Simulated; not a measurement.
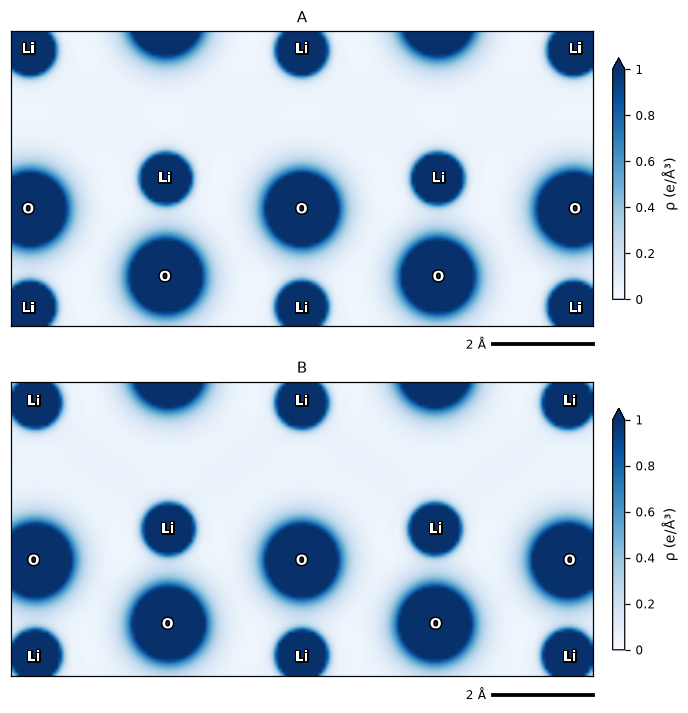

LiNbO3. The valence pseudo-density of two cells that differ in size, on the (101) plane of each (indices in the axes of the calculation cell), at one length scale and on one colour scale; one has 10.3 and the other 10.9 Å³ an atom.

All numbers below come from DFT PBE, scalar-relativistic, plane waves, PAW.

Which is the denser cell? Describe the effect of the change.

Panel B is the smaller cell, by 5 % in volume. From the larger cell to the smaller, the shortest Li–O contact goes from 1.99 to 1.92 Å, and the density at its midpoint from 0.34 to 0.39 e/Å³; the pressure goes from 0.0 to 10 GPa; the Kohn–Sham gap goes from 2.5 eV to 2.7 eV.

Of two timed runs behind this (PBE single point; inputs of 10 atoms), the shorter took 9.9 s of wall time and the longer 1.7 min, on 2 threads of Arm Neoverse N1. The hosts were shared, and the program was a development build.
